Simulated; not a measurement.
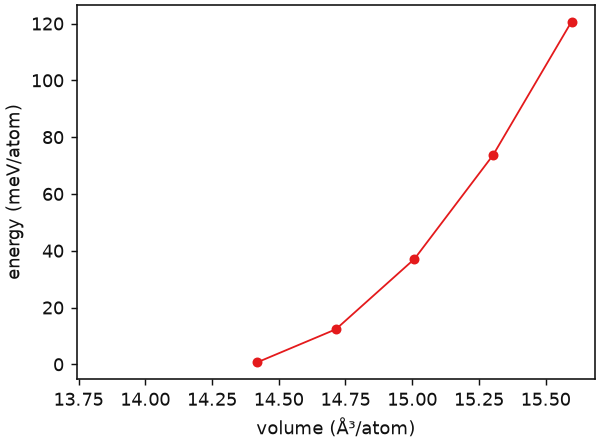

The picture above shows the energy against volume for Re, space group P6_3/mmc (No. 194).

Cell as given: a = 2.761 Å, b = 2.761 Å, c = 4.458 Å, α = 90.00°, β = 90.00°, γ = 120.00°; 2 atoms.

Calculation: all-electron LAPW DFT, no spin polarisation; energies at scaled volumes of the given cell, shape and fractions fixed, counted from the fit's minimum, third-order Birch-Murnaghan fit. Level: LDA.

k mesh 11×11×6; occupations Fermi–Dirac; smearing width 0.05 eV; potentials all electron LAPW, scalar relativistic; program settings basis error eV/atom 0.001.

The points at volume 13.83 Å³/atom and 14.13 Å³/atom are left out of the plot. What values does the calculation give there?

| volume (Å³/atom) | energy (meV/atom) |
| --- | --- |
| 13.83 | 23 |
| 14.13 | 4 |

Keep in mind: the atomic fractions, and in a volume scan the shape, are frozen while scaling, which makes layered, chain and framework solids too stiff.

Time and hardware: the LDA equation of state behind this (2 atoms in its input) needed 3.5 min of wall time on one thread of Arm Neoverse V2. The host was shared with other jobs. The program was a development build.
